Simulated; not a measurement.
## Run report: ZnS, single-point calculation

- system: ZnS (Cmc2₁, 8 atoms in the cell)
- method: DFT PBE, scalar-relativistic, plane waves, PAW, no spin polarisation

The structure derives from an entry of the Crystallography Open Database. It belongs to a series of runs on one base structure; here: mode 4 (55.7 1/cm) frozen in, largest displacement -0.060 A. Figures and captions count atoms from 1; the log counts them from 0 in places.

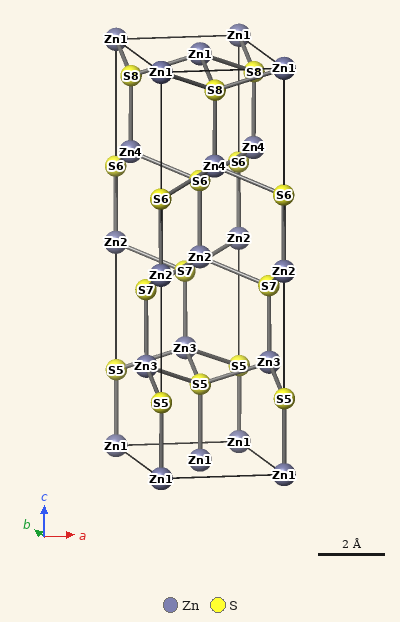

**Figure 1.** The input geometry (ball-and-stick view of the cell 2 times as large as that of the calculation, set on its symmetry axes, seen slightly off an axis; atoms are numbered from 1 in the order of the input). An atom can appear more than once, as a periodic image.

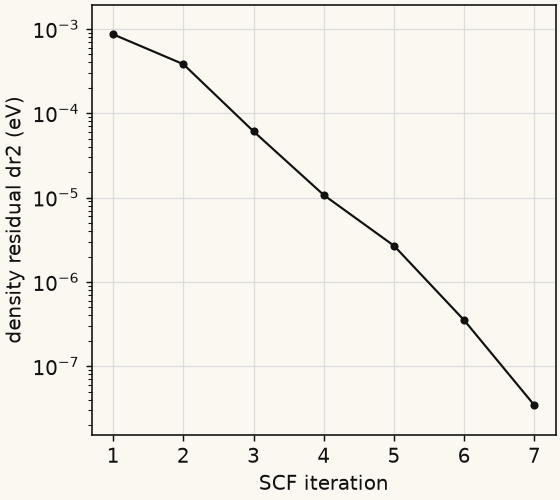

**Figure 2.** Convergence of the self-consistent field: density residual dr2 against the SCF iteration. The residual falls at every step.

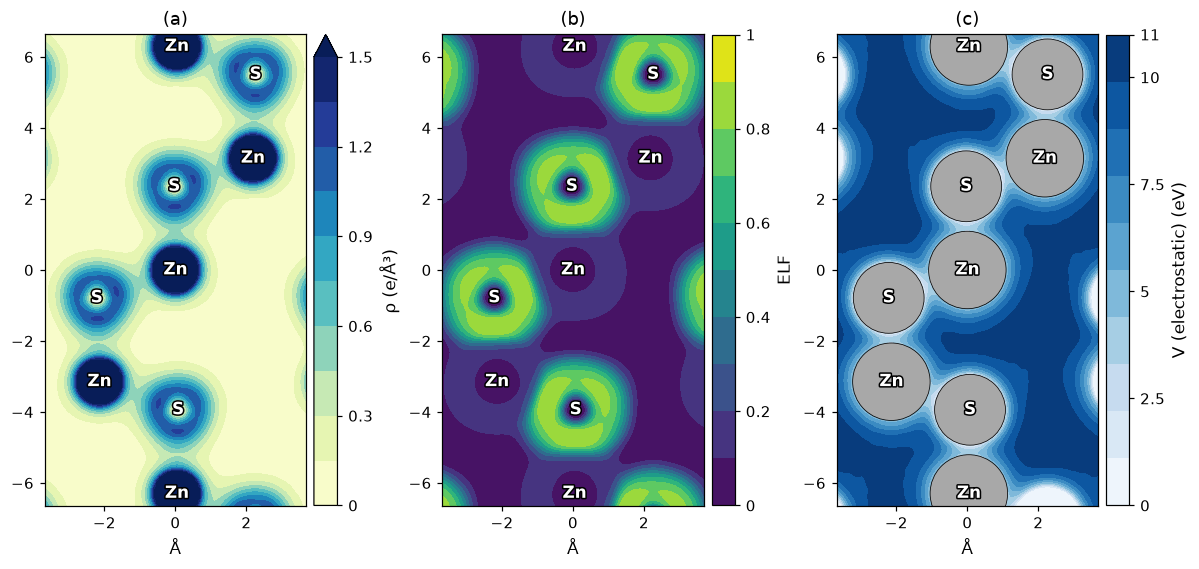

**Figure 3.** (a) valence electron density; (b) electron localisation function; (c) electrostatic potential energy of an electron on the (100) plane of the conventional cell. Grey discs, where drawn, cover atomic cores. Atoms in the plane: Zn and S. Zn–S (2.35 Å): ρ at the midpoint is about 0.5 e/Å³; the ELF is about 0.55 at the midpoint. The density dies away to nearly zero in the voids. Outside the cores the potential energy rises away from the atoms and is highest about 2.3 Å from the nearest atoms; outside the discs it spans about 10 eV, and its zero is arbitrary. The plotted fields are those of the smooth pseudo-waves, so they aren't physical inside the PAW spheres.

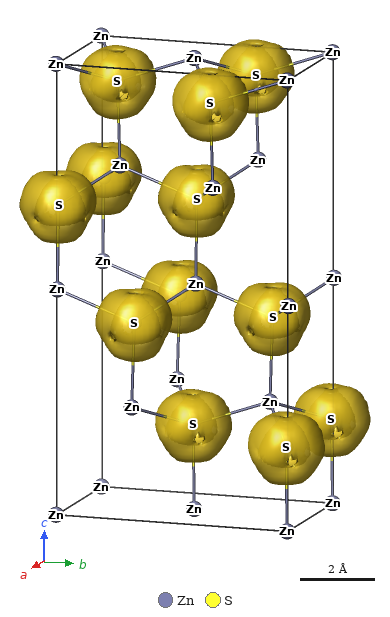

**Figure 4.** Isosurface of the electron localisation function at 0.8 (yellow), seen slightly off an axis. Only the valence region is drawn (cores and ρ < 0.01 e/Å³ removed). Sticks mark near contacts. The outline is the cell set on symmetry axes. Along the contacts the grid gives the following. Zn–S (2.35 Å): the ELF is about 0.55 at the midpoint.

The input that produced these results follows, with the program's output.

### Input
```yaml
crystal:
  lattice:
    - [3.8467234474, 0.0, 0.0]
    - [-1.9233617237, 3.3313602268, 0.0]
    - [0.0, 0.0, 12.5902250312]
  atoms:
    - { symbol: Zn, position: [-0.0031764741, -0.0063529483, 5.03475e-05] }
    - { symbol: Zn, position: [0.0031764741, 0.0063529483, 0.5000503475] }
    - { symbol: Zn, position: [0.3243280028, 0.6486560056, 0.2500245131] }
    - { symbol: Zn, position: [0.6756719972, 0.3513439944, 0.7500245131] }
    - { symbol: S, position: [-0.0081192567, -0.0162385133, 0.187289698] }
    - { symbol: S, position: [0.0081192567, 0.0162385133, 0.687289698] }
    - { symbol: S, position: [0.3356987178, 0.6713974357, 0.4376354414] }
    - { symbol: S, position: [0.6643012822, 0.3286025643, 0.9376354414] }
basis:
  ecutwfc: 420
kpoints:
  mp_grid: { grid: [12, 12, 2] }
hamiltonian:
  xc: pbe
scf:
  occupations: { method: gaussian, width: 0.05 }
output:
  forces: true
  stress: true
  eigenvalues: true
  write_density: true
  write_potential: true
  elf: true
  volumetric_format: npy
```

Launched with:
```bash
dft run input.yaml --threads 2 --pin off --max-ram 5120MiB --backend cpu --events-out ev --progress --plain --runs-dir out
```

### Log
```
Engine: dft, aarch64-unknown-linux-gnu
Pseudopotentials: kind: paw
Pseudopotential: Zn, paw, valence charge 12, recommended cutoff 420 eV (normal), Zn.paw
Pseudopotential: S, paw, valence charge 6, recommended cutoff 420 eV (normal), S.paw
Functional definition: PBE
  parameter kappa = 0.804
  parameter beta = 0.06672455060314922
  exchange = pbe_x(kappa = kappa, mu = beta*pi^2/3)
  correlation = pbe_c(beta = beta)
Crystal: 8 atoms, lattice volume = 161.341 Å³
Basis set: ecut = 420 eV, 3139 PW (Γ), exchange–correlation on 54×54×180 points (8 copies of the dense FFT grid, shifted against one another)
Bands: 44, of which v1, the nominal top of the filled ones, is band 36 counted from 1 (35 counted from 0)
Symmetry: 4 space group operations
Space group: Cmc21 (ITA 36), of the structure as read, at distance tolerance 5.4e-5 Å
k-points: 86 of 288
Non-local potential: Zn, projectors of the file, l = 0: 2, l = 1: 2, l = 2: 3, l = 3: 1
Non-local potential: S, projectors of the file, l = 0: 2, l = 1: 2, l = 2: 2
PAW form: soft (Blöchl's): semilocal exchange-correlation on the pseudo side does not see the compensation charge
PAW one-centre angular grid: Zn, 590 points (default); XC on 64 Gauss nodes
PAW one-centre angular grid: S, 110 points (default); XC on 64 Gauss nodes
Initial density: superposition of atomic densities (neutral atoms: chi_scale 0, normalization atom), corrected by the library's trained network
Initial wavefunctions: pseudopotential atomic-orbital guess
Functional: x = pbe(κ = 0.804, μ = 0.2195149727645171), c = pbe(β = 0.06672455060314922)
SCF iter   1: F=—  HF=-16890.920889 eV  |F-HF|=—  |Δ(HF+E_count)|=         —  Δρ=6.00e-4  dr2=8.61e-4  ethr=1.77e-3  ⟨swp⟩=8.5  Hψ=16477  notcnv=0
preconditioner: auto → Resta (q_TF=auto, 2.385 Å⁻¹)  ε∞=6.5  [insulator: Δε(μ)=2.035 eV  Ē_g=10.531 eV  σ=0.050 eV  W_gap=1.00  n_scr=38 (ndim 8)  ℏωp=24.8 eV  f_vac=0.036  D(μ)=0.00/eV (n_scr^D=0)  ε∞_Penn≈6.5]
SCF iter   2: F=—  HF=-16890.922473 eV  |F-HF|=—  |Δ(HF+E_count)|=   1.58e-3  Δρ=5.02e-4  dr2=3.81e-4  ethr=1.20e-6  ⟨swp⟩=3.3  Hψ=9257  notcnv=0
SCF iter   3: F=—  HF=-16890.922573 eV  |F-HF|=—  |Δ(HF+E_count)|=   1.00e-4  Δρ=2.11e-4  dr2=6.08e-5  ethr=5.30e-7  ⟨swp⟩=2.0  Hψ=6305  notcnv=0
SCF iter   4: F=—  HF=-16890.922506 eV  |F-HF|=—  |Δ(HF+E_count)|=   6.69e-5  Δρ=7.83e-5  dr2=1.07e-5  ethr=8.44e-8  ⟨swp⟩=2.0  Hψ=6470  notcnv=0
SCF iter   5: F=—  HF=-16890.922506 eV  |F-HF|=—  |Δ(HF+E_count)|=   6.78e-8  Δρ=3.23e-5  dr2=2.68e-6  ethr=1.49e-8  ⟨swp⟩=2.0  Hψ=4581  notcnv=0
SCF iter   6: F=—  HF=-16890.922508 eV  |F-HF|=—  |Δ(HF+E_count)|=   1.63e-6  Δρ=1.31e-5  dr2=3.50e-7  ethr=3.72e-9  ⟨swp⟩=2.6  Hψ=6562  notcnv=0
SCF iter   7: F=-16890.922508 eV  HF=-16890.922508 eV  |F-HF|=2.74e-8  |Δ(HF+E_count)|=   2.12e-7  Δρ=5.38e-6  dr2=3.44e-8  ethr=1.39e-10  ⟨swp⟩=13.2  Hψ=28736  notcnv=0
SCF 1 converged in 7 iterations: F = -16890.922508 eV  dr2 = 3.44e-8
  greatest PAW one-centre occupation: 0.984 electrons in one spin orbital (limit 2), on the Zn atom at site 1 (counted from 0), in its partial waves of l = 2
SCF converged after 7 iterations
Free energy (F): -16890.922508 eV
Harris-Foulkes:  -16890.922508 eV  (|F-HF|=2.74e-8)
Internal energy: -16890.922508 eV  (E = F + TS)
E sigma→0 (E₀):  -16890.922508 eV
Fermi energy:    6.537649 eV
--- Per-component energies (eV) ---
  E_band       = 5.270949
  E_kinetic    = 951.231413
  E_local      = -8227.005558  (includes V_loc(G=0)·N_el)
  E_nonlocal   = 2571.756513
  E_hartree    = 3438.598289
  E_xc         = -936.426953
  E_vxc        = -556.639676  (∫ρ·V_xc dr)
  E_paw        = -9715.150177  (= ΣΔE_a)
  E_vpaw       = -1611.266041  (= ΣTr[D̂ρ^β])
  E_aug_tail   = -0.001404  (compensation charges beyond the density's cutoff)
  E_ewald      = -4973.924631
  E_smearing   = -0.000000  (= −TS)
  E_closure    = -0.000000  (closes the sum)
  Σ components = -16890.922508   (vs F -16890.922508, Δ=0.00e0)
--- Forces (eV/Å), atoms counted from 1 ---
  atom   1  Zn     0.00000000     0.01658476     0.00452438
  atom   2  Zn     0.00000000    -0.01658476     0.00452438
  atom   3  Zn     0.00000000     0.04533170     0.00592093
  atom   4  Zn     0.00000000    -0.04533170     0.00592093
  atom   5  S      0.00000000     0.01945968    -0.00345915
  atom   6  S      0.00000000    -0.01945968    -0.00345915
  atom   7  S      0.00000000    -0.00435528    -0.00698457
  atom   8  S      0.00000000     0.00435528    -0.00698457
  max |Σ_I F_I| component: 3.18e-6 eV/Å
--- Stress (GPa, compression-positive) ---
        0.008412       0.000000       0.000000
        0.000000       0.030100       0.000000
        0.000000       0.000000      -0.014160
  P = ⅓ Tr σ = 0.0081 GPa (0.081 kbar)
--- Band table (eV; the first three rows and the last of 86) ---
  k-point 0: bands = ["-7.4912", "-7.0897", "-7.0789", "-6.6013", "-0.7421", "-0.7416", "-0.7316", "-0.7056", "-0.6998", "-0.6968", "-0.6891", "-0.6819", "-0.6719", "-0.6424", "-0.6411", "-0.2908", "-0.2856", "-0.2825", "-0.2802", "-0.2543", "-0.2534", "-0.2418", "-0.2348", "-0.0789", "0.3556", "2.7091", "2.7299", "4.6572", "4.6773", "5.0533", "5.0563", "5.0584", "5.0812", "5.4768", "5.5037", "5.5171", "7.5582", "8.6644", "8.8381", "9.0705", "11.7975", "11.8956", "11.9699", "12.1393"]
  k-point 1: bands = ["-7.3783", "-7.3783", "-6.7527", "-6.7527", "-0.7423", "-0.7423", "-0.7257", "-0.7257", "-0.7193", "-0.7193", "-0.6553", "-0.6553", "-0.6537", "-0.6537", "-0.4824", "-0.4824", "-0.2866", "-0.2866", "-0.2826", "-0.2826", "-0.2483", "-0.2483", "-0.2433", "-0.2433", "1.2416", "1.2416", "4.3820", "4.3820", "4.7711", "4.7711", "4.7878", "4.7878", "5.3659", "5.3659", "5.3788", "5.3788", "8.4123", "8.4123", "8.7830", "8.7830", "11.7742", "11.7742", "11.9680", "11.9680"]
  k-point 2: bands = ["-7.4459", "-7.0522", "-7.0414", "-6.5759", "-0.7441", "-0.7359", "-0.7224", "-0.7140", "-0.7092", "-0.6885", "-0.6731", "-0.6623", "-0.6607", "-0.6345", "-0.6290", "-0.2991", "-0.2919", "-0.2797", "-0.2748", "-0.2610", "-0.2552", "-0.2527", "-0.2387", "-0.0609", "0.4235", "2.6942", "2.7155", "4.2931", "4.5664", "4.7415", "4.7560", "4.9753", "4.9925", "5.0601", "5.4199", "5.4606", "7.9848", "9.0154", "9.1602", "9.4021", "11.5868", "11.7469", "11.9007", "11.9266"]
  k-point 85: bands = ["-6.5781", "-6.5781", "-6.3440", "-6.3440", "-0.6666", "-0.6666", "-0.6159", "-0.6159", "-0.5520", "-0.5520", "-0.5072", "-0.5072", "-0.4486", "-0.4486", "-0.3960", "-0.3960", "-0.2826", "-0.2826", "-0.2485", "-0.2485", "-0.1863", "-0.1863", "0.0289", "0.0289", "1.0050", "1.0050", "1.4749", "1.4749", "2.8119", "2.8119", "3.1095", "3.1095", "3.5264", "3.5264", "4.3933", "4.3933", "10.0620", "10.0620", "10.3918", "10.3918", "11.4010", "11.4010", "11.7912", "11.7912"]
```

### Key numbers

```tsv
quantity	value
outcome	converged
space group (tolerance 0.01 Å)	Cmc2₁ (36)
electrons treated	72
free energy	−16890.9225 eV
Fermi energy	6.538 eV
gap on the k-point mesh	2.04 eV
pressure	0.01 GPa
largest force (length of the vector)	0.046 eV/Å
hardware	2 threads of Arm Neoverse V1, 24 GiB of memory available, shared host
wall time	45 s (CPU time 89 s)
peak memory	0.67 GiB
```
